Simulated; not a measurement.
## Ta8HN8: nudged elastic band (part 2 of 2)

The same run, continued: Ta8HN8 (defect cell, 17 atoms in the cell); DFT PBE, scalar-relativistic, plane waves, PAW, no spin polarisation; cutoff 420 eV, 5×5×4 k-mesh, Gaussian smearing of 0.1 eV. The structure derives from an entry of the Crystallography Open Database. It belongs to a series of runs on one base structure; here: climbing-image band for the jump of H by 1.70 A.

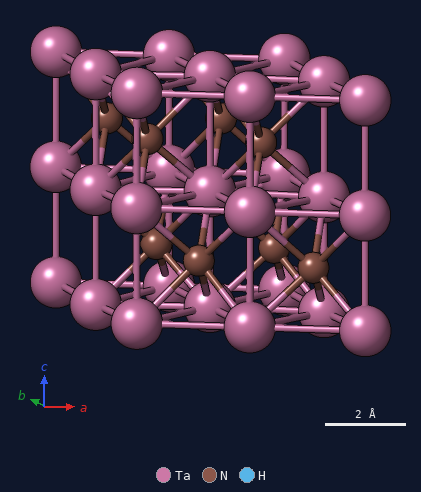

*The structure as given in the input (ball-and-stick view of the cell of the calculation, seen slightly off an axis). An atom can appear more than once, as a periodic image.*

### Output, continued
```
  k-point 1: bands = ["-48.2310", "-48.2164", "-48.1531", "-48.1440", "-48.1440", "-48.1394", "-48.1302", "-48.1302", "-15.3982", "-15.3835", "-15.3835", "-15.3401", "-15.3285", "-15.3285", "-15.1624", "-14.9280", "-14.9175", "-14.9175", "-14.8698", "-14.6781", "-14.6702", "-14.6701", "-14.5613", "-14.5613", "-14.5483", "-14.5296", "-14.5296", "-14.5184", "-14.3149", "-14.3149", "-14.2906", "-14.2906", "2.8958", "3.8921", "4.2384", "4.2385", "4.4520", "4.9043", "4.9044", "5.0410", "10.2288", "12.0117", "12.0118", "12.1376", "12.5908", "12.9060", "12.9060", "13.7535", "13.8046", "13.8668", "13.8668", "14.7055", "14.7055", "14.8000", "15.1709", "15.1710", "15.3173", "15.8089", "15.8089", "16.1696", "16.1697", "16.2354", "16.7356", "16.7356", "17.2475", "17.5090", "17.5090", "17.9918", "18.2126", "18.2126", "18.5252", "20.3946", "20.9968", "20.9968", "21.0443", "21.0443", "21.4322", "23.8255", "23.9829", "23.9830", "24.0683", "24.0683", "24.1738", "24.1738", "24.3592", "24.3765", "24.3765", "24.4008", "24.9659", "24.9659"]
  k-point 2: bands = ["-48.2329", "-48.1987", "-48.1669", "-48.1569", "-48.1533", "-48.1342", "-48.1244", "-48.1208", "-15.3900", "-15.3668", "-15.3393", "-15.3124", "-15.2449", "-15.2384", "-15.2019", "-15.1158", "-15.0909", "-15.0845", "-14.6460", "-14.6394", "-14.6362", "-14.5744", "-14.5637", "-14.5544", "-14.5067", "-14.4995", "-14.4913", "-14.4711", "-14.4436", "-14.3762", "-14.3556", "-14.2961", "2.5972", "3.8981", "3.9897", "4.1176", "4.6033", "5.0829", "5.2376", "5.3701", "10.2323", "11.3373", "11.6345", "11.7610", "12.7281", "12.8360", "12.8953", "13.3127", "13.9396", "14.2960", "14.7961", "15.0166", "15.1962", "15.2022", "15.3218", "15.3846", "15.3860", "15.4976", "15.5388", "15.6633", "15.7751", "16.3688", "16.7179", "17.0144", "17.3473", "17.5168", "17.8368", "17.9168", "18.1887", "18.4367", "18.4413", "20.1051", "20.4112", "20.5576", "21.2613", "21.8934", "22.2709", "22.7125", "22.7769", "23.1983", "23.3077", "23.3420", "23.4432", "23.9442", "23.9729", "24.1659", "24.2271", "24.4418", "24.5130", "24.7583"]
  k-point 49: bands = ["-48.2187", "-48.1848", "-48.1745", "-48.1679", "-48.1490", "-48.1417", "-48.1351", "-48.1167", "-15.3158", "-15.2801", "-15.2072", "-15.2015", "-15.1739", "-15.1428", "-15.1295", "-15.0868", "-15.0803", "-15.0675", "-14.8268", "-14.7393", "-14.6389", "-14.6065", "-14.5896", "-14.5828", "-14.5597", "-14.5361", "-14.5150", "-14.5121", "-14.5048", "-14.4715", "-14.4074", "-14.3443", "2.9700", "3.9372", "4.1120", "4.3325", "4.5414", "4.7201", "4.8535", "5.2015", "10.7297", "11.9181", "12.2002", "12.4370", "12.9270", "13.1692", "13.1906", "13.3770", "13.8423", "14.0772", "14.3460", "14.7006", "14.7461", "14.8683", "14.9125", "15.0047", "15.1482", "15.3123", "15.3320", "15.7846", "15.9159", "16.0675", "16.1665", "16.7978", "17.1634", "17.8334", "17.9095", "18.6828", "18.9041", "19.0050", "19.0800", "19.9773", "20.4647", "21.1773", "21.3541", "21.5323", "21.7580", "21.8007", "22.2193", "22.4371", "22.6098", "22.6574", "23.1568", "23.4585", "23.5860", "23.6899", "23.9353", "24.3180", "24.3973", "24.6184"]
this run last wrote the band of iteration 5 to [file]
--- NEB band (7 images, 5 band iterations, 186 SCF iterations) ---
  forward barrier  = 1.209414 eV
  backward barrier = 1.209414 eV
  lagrangian_above_aufbau_ev (what the smearing adds, to first order; not taken off the barriers): saddle image -0.011572 eV, end points -0.013447 and -0.013447 eV
  climbing image's point = of an order that was not read
  energies are F+E_penalty+E_count in eV, relative to image 0
  image     s (Å)  Δ vs image 0  max|band force component| (eV/Å)
      0    0.0000      0.000000                                 —
      1    0.2841      0.229665                          2.188e-2
      2    0.5683      0.821088                          2.743e-2
  *   3    0.8527      1.209414                          1.256e-2
      4    1.1371      0.821088                          2.743e-2
      5    1.4214      0.229665                          2.188e-2
      6    1.7055     -0.000000                                 —
  climbing-image geometry (image 3):
  cell:  # Å, volume = 174.3561 Å³
    - [2.9171012907, -5.0525676462, 0.0]
    - [-5.8342025813, 0.0, 0.0]
    - [0.0, 0.0, -5.914845506]
  atoms:
    - { symbol: Ta, position: [0.49980413406220964, 0.4996076548855493, -0.001991318490148823] }
    - { symbol: Ta, position: [1.0000010666556773, 0.5000010029186626, -0.0017117525471403168] }
    - { symbol: Ta, position: [0.49980376523710557, 1.0001969711044967, -0.0019924471168716036] }
    - { symbol: Ta, position: [1.0003941405491013, 1.0001971180235039, -0.0019933639277227187] }
    - { symbol: Ta, position: [0.4998041350164756, 0.4996076557621242, 0.5019913186009968] }
    - { symbol: Ta, position: [1.000001067274129, 0.5000010041099096, 0.5017117527827685] }
    - { symbol: Ta, position: [0.4998037645333238, 1.0001969703113842, 0.5019924477824043] }
    - { symbol: Ta, position: [1.000394140128631, 1.0001971164426602, 0.5019933647845976] }
    - { symbol: N, position: [0.16730217792978747, 0.3327013117650965, 0.7500000030369951] }
    - { symbol: N, position: [0.6654001251220422, 0.33270087644821367, 0.7500000028499221] }
    - { symbol: N, position: [0.16730161074289962, 0.8346013280651676, 0.7500000035031671] }
    - { symbol: N, position: [0.6666667880645305, 0.8333333717277932, 0.7500000030007363] }
    - { symbol: N, position: [0.33333342419114154, 0.16666666799251967, 0.2499999974819497] }
    - { symbol: N, position: [0.8365540395294151, 0.17310650265907854, 0.24999999840153672] }
    - { symbol: N, position: [0.3268956051674736, 0.6634482839400755, 0.24999999743836257] }
    - { symbol: N, position: [0.8365540433137187, 0.6634484744999362, 0.2499999981325911] }
    - { symbol: H, position: [0.6666778239823392, 0.8333474912438288, 0.2499999942858559] }
```

### The last band as extended XYZ (Å, eV, eV/Å)
```
17
Lattice="2.9171 -5.0526 0.0000 -5.8342 0.0000 0.0000 0.0000 0.0000 -5.9148" Properties=species:S:1:pos:R:3:forces:R:3 image=0 energy=-82559.14216
Ta   -1.4419   -2.5167   -0.0092   -0.0065  -0.0036   0.0003
Ta    0.0000   -5.0526    0.0334    0.0001   0.0002   0.0010
Ta   -4.3923   -2.5167   -0.0092    0.0067  -0.0036   0.0001
Ta   -2.9171   -5.0718   -0.0092    0.0001   0.0077   0.0000
Ta   -1.4490   -2.5208   -2.9727   -0.0045  -0.0026   0.0032
Ta    0.0000   -5.0526   -2.9134    0.0002   0.0004  -0.0028
Ta   -4.3852   -2.5208   -2.9728    0.0048  -0.0028   0.0035
Ta   -2.9171   -5.0636   -2.9728    0.0000   0.0060   0.0038
N    -1.4516   -0.8461   -4.4269    0.0006  -0.0006  -0.0001
N     0.0000   -3.3603   -4.4269   -0.0001   0.0007  -0.0001
N    -4.3826   -0.8461   -4.4269   -0.0008  -0.0006   0.0000
N    -2.9171   -3.3684   -4.5176   -0.0001  -0.0002  -0.0029
N     0.0000   -1.6842   -1.5099   -0.0001  -0.0002  -0.0040
N     1.4142   -4.2361   -1.4122    0.0031   0.0016   0.0017
N    -2.9171   -1.6329   -1.4121   -0.0001  -0.0038   0.0016
N    -1.4142   -4.2361   -1.4122   -0.0033   0.0016   0.0017
H    -2.9171   -3.3684   -2.3288    0.0000  -0.0001  -0.0071
17
Lattice="2.9171 -5.0526 0.0000 -5.8342 0.0000 0.0000 0.0000 0.0000 -5.9148" Properties=species:S:1:pos:R:3:forces:R:3 image=2 energy=-82558.32107
Ta   -1.4448   -2.5183    0.0069    0.0930   0.0537   0.0680
Ta    0.0000   -5.0526    0.0125    0.0000   0.0000   0.1582
Ta   -4.3894   -2.5183    0.0069   -0.0930   0.0537   0.0679
Ta   -2.9171   -5.0685    0.0069    0.0000  -0.1074   0.0678
Ta   -1.4668   -2.5310   -2.9676   -0.0692  -0.0400   0.1251
Ta    0.0000   -5.0526   -2.9564    0.0000   0.0000   0.1821
Ta   -4.3674   -2.5310   -2.9676    0.0692  -0.0400   0.1252
Ta   -2.9171   -5.0431   -2.9676    0.0000   0.0799   0.1253
N    -1.4529   -0.8454   -4.4373    0.0042  -0.0024   0.1081
N     0.0000   -3.3619   -4.4373    0.0000   0.0048   0.1081
N    -4.3813   -0.8454   -4.4373   -0.0042  -0.0024   0.1081
N    -2.9171   -3.3684   -4.4546    0.0000   0.0000  -0.0446
N     0.0000   -1.6842   -1.4928    0.0000  -0.0001  -0.0005
N     1.4220   -4.2316   -1.4545   -0.0611  -0.0353   0.3052
N    -2.9171   -1.6420   -1.4545    0.0000   0.0706   0.3051
N    -1.4220   -4.2316   -1.4545    0.0612  -0.0352   0.3051
H    -2.9171   -3.3684   -1.7626    0.0000   0.0000  -2.1143
17
Lattice="2.9171 -5.0526 0.0000 -5.8342 0.0000 0.0000 0.0000 0.0000 -5.9148" Properties=species:S:1:pos:R:3:forces:R:3 image=3 energy=-82557.93274
Ta   -1.4568   -2.5253    0.0118    0.0035   0.0020  -0.0013
Ta    0.0000   -5.0526    0.0101    0.0000   0.0000   0.0126
Ta   -4.3774   -2.5253    0.0118   -0.0035   0.0020  -0.0014
Ta   -2.9171   -5.0546    0.0118    0.0000  -0.0041  -0.0015
Ta   -1.4568   -2.5253   -2.9692    0.0035   0.0020   0.0013
Ta    0.0000   -5.0526   -2.9675    0.0000   0.0000  -0.0126
Ta   -4.3774   -2.5253   -2.9692   -0.0035   0.0020   0.0014
Ta   -2.9171   -5.0546   -2.9692    0.0000  -0.0041   0.0015
N    -1.4530   -0.8453   -4.4361    0.0041  -0.0023   0.0000
N     0.0000   -3.3620   -4.4361    0.0000   0.0047   0.0000
N    -4.3812   -0.8453   -4.4361   -0.0041  -0.0023   0.0000
N    -2.9171   -3.3684   -4.4361    0.0000   0.0000   0.0000
N     0.0000   -1.6842   -1.4787    0.0000   0.0000   0.0000
N     1.4304   -4.2267   -1.4787    0.0002   0.0001   0.0000
N    -2.9171   -1.6517   -1.4787    0.0000  -0.0001   0.0000
N    -1.4304   -4.2267   -1.4787   -0.0001   0.0001   0.0000
H    -2.9172   -3.3684   -1.4787   -0.0001  -0.0001   0.0000
17
Lattice="2.9171 -5.0526 0.0000 -5.8342 0.0000 0.0000 0.0000 0.0000 -5.9148" Properties=species:S:1:pos:R:3:forces:R:3 image=4 energy=-82558.32107
Ta   -1.4668   -2.5310    0.0102   -0.0692  -0.0400  -0.1251
Ta    0.0000   -5.0526   -0.0010    0.0000   0.0000  -0.1821
Ta   -4.3674   -2.5310    0.0102    0.0692  -0.0400  -0.1252
Ta   -2.9171   -5.0431    0.0102    0.0000   0.0799  -0.1253
Ta   -1.4448   -2.5183   -2.9643    0.0930   0.0537  -0.0680
Ta    0.0000   -5.0526   -2.9699    0.0000   0.0000  -0.1582
Ta   -4.3894   -2.5183   -2.9643   -0.0930   0.0537  -0.0679
Ta   -2.9171   -5.0685   -2.9643    0.0000  -0.1074  -0.0678
N    -1.4529   -0.8454   -4.4350    0.0042  -0.0024  -0.1081
N     0.0000   -3.3619   -4.4350    0.0000   0.0048  -0.1081
N    -4.3813   -0.8454   -4.4350   -0.0042  -0.0024  -0.1081
N    -2.9171   -3.3684   -4.4176    0.0000   0.0000   0.0446
N     0.0000   -1.6842   -1.4646    0.0000  -0.0001   0.0005
N     1.4220   -4.2316   -1.5029   -0.0611  -0.0353  -0.3052
N    -2.9171   -1.6420   -1.5029    0.0000   0.0706  -0.3051
N    -1.4220   -4.2316   -1.5029    0.0612  -0.0352  -0.3051
H    -2.9171   -3.3684   -1.1948    0.0000   0.0000   2.1143
17
Lattice="2.9171 -5.0526 0.0000 -5.8342 0.0000 0.0000 0.0000 0.0000 -5.9148" Properties=species:S:1:pos:R:3:forces:R:3 image=6 energy=-82559.14216
Ta   -1.4490   -2.5208    0.0153   -0.0045  -0.0026  -0.0032
Ta    0.0000   -5.0526   -0.0441    0.0002   0.0004   0.0028
Ta   -4.3852   -2.5208    0.0153    0.0048  -0.0028  -0.0035
Ta   -2.9171   -5.0636    0.0154    0.0000   0.0060  -0.0038
Ta   -1.4419   -2.5167   -2.9482   -0.0065  -0.0036  -0.0003
Ta    0.0000   -5.0526   -2.9908    0.0001   0.0002  -0.0010
Ta   -4.3923   -2.5167   -2.9482    0.0067  -0.0036  -0.0001
Ta   -2.9171   -5.0718   -2.9482    0.0001   0.0077   0.0000
N    -1.4516   -0.8461   -4.4454    0.0006  -0.0006   0.0001
N     0.0000   -3.3603   -4.4454   -0.0001   0.0007   0.0001
N    -4.3826   -0.8461   -4.4454   -0.0008  -0.0006   0.0000
N    -2.9171   -3.3684   -4.3547   -0.0001  -0.0002   0.0029
N     0.0000   -1.6842   -1.4475   -0.0001  -0.0002   0.0040
N     1.4142   -4.2361   -1.5452    0.0031   0.0016  -0.0017
N    -2.9171   -1.6329   -1.5453   -0.0001  -0.0038  -0.0016
N    -1.4142   -4.2361   -1.5453   -0.0033   0.0016  -0.0017
H    -2.9171   -3.3684   -0.6286    0.0000  -0.0001   0.0071
```

This output came from the following input.

### Input
```yaml
crystal:
  lattice:
    - [2.9171012907, -5.0525676462, 0.0]
    - [-5.8342025813, 0.0, 0.0]
    - [0.0, 0.0, -5.914845506]
  atoms:
    - { symbol: Ta, position: [0.4980984152, 0.4961906155, 0.0015613864] }
    - { symbol: Ta, position: [1.0000014557, 0.5000016598, -0.0056486315] }
    - { symbol: Ta, position: [0.4980995805, 1.0019116564, 0.0015614545] }
    - { symbol: Ta, position: [1.0038144672, 1.0019096607, 0.0015620342] }
    - { symbol: Ta, position: [0.4989123618, 0.4978237645, 0.5025909985] }
    - { symbol: Ta, position: [1.0000074199, 0.5000066314, 0.4925496371] }
    - { symbol: Ta, position: [0.4989101345, 1.0010925084, 0.502593114] }
    - { symbol: Ta, position: [1.0021882347, 1.0010949379, 0.502595865] }
    - { symbol: "N", position: [0.167460179, 0.3325370291, 0.7484372335] }
    - { symbol: "N", position: [0.665075813, 0.3325372226, 0.7484347309] }
    - { symbol: "N", position: [0.1674614443, 0.8349242396, 0.7484386136] }
    - { symbol: "N", position: [0.6666648312, 0.8333309939, 0.7637713406] }
    - { symbol: "N", position: [0.3333318777, 0.1666650069, 0.2552789358] }
    - { symbol: "N", position: [0.8384035577, 0.176809786, 0.2387507357] }
    - { symbol: "N", position: [0.3231921128, 0.6615945883, 0.2387456245] }
    - { symbol: "N", position: [0.8384012627, 0.661593046, 0.238749514] }
    - { symbol: H, position: [0.6666687036, 0.8333364549, 0.3937289576] }
basis:
  ecutwfc: 420
  xc_grid: 2
kpoints:
  mp_grid: { grid: [5, 5, 4], shift: [0.0, 0.0, 0.5] }
hamiltonian:
  xc: pbe
scf:
  occupations: { method: gaussian, width: 0.1 }
output:
  forces: true
neb:
  images: 5
  f_tol: 0.05
  max_iterations: 70
  order_check: false
  final_atoms:
    - { symbol: Ta, position: [0.4989123618, 0.4978237645, -0.0025909985] }
    - { symbol: Ta, position: [1.0000074199, 0.5000066314, 0.0074503629] }
    - { symbol: Ta, position: [0.4989101345, 1.0010925084, -0.002593114] }
    - { symbol: Ta, position: [1.0021882347, 1.0010949379, -0.002595865] }
    - { symbol: Ta, position: [0.4980984152, 0.4961906155, 0.4984386136] }
    - { symbol: Ta, position: [1.0000014557, 0.5000016598, 0.5056486315] }
    - { symbol: Ta, position: [0.4980995805, 1.0019116564, 0.4984385455] }
    - { symbol: Ta, position: [1.0038144672, 1.0019096607, 0.4984379658] }
    - { symbol: "N", position: [0.167460179, 0.3325370291, 0.7515627665] }
    - { symbol: "N", position: [0.665075813, 0.3325372226, 0.7515652691] }
    - { symbol: "N", position: [0.1674614443, 0.8349242396, 0.7515613864] }
    - { symbol: "N", position: [0.6666648312, 0.8333309939, 0.7362286594] }
    - { symbol: "N", position: [0.3333318777, 0.1666650069, 0.2447210642] }
    - { symbol: "N", position: [0.8384035577, 0.176809786, 0.2612492643] }
    - { symbol: "N", position: [0.3231921128, 0.6615945883, 0.2612543755] }
    - { symbol: "N", position: [0.8384012627, 0.661593046, 0.261250486] }
    - { symbol: H, position: [0.6666687036, 0.8333364549, 0.1062710424] }
```

Command:
```bash
dft run input.yaml --threads 4 --pin off --max-ram 10240MiB --backend cpu --events-out ev --progress --plain --runs-dir out
```

### Results in brief

- outcome: converged
- highest image above the start: 1.209 eV
- highest image above the end: 1.209 eV
- electrons treated: 145
- hardware: 4 threads of Intel Xeon (Granite Rapids), 32 GiB of memory available, shared host
- wall time: 6.8 min (CPU time 19 min)
- peak memory: 3.2 GiB

### Remarks

Spin–orbit coupling is left out, which matters for Ta. The cell holds an odd number of electrons but the run has no spin polarisation. The order of the saddle point was not checked.
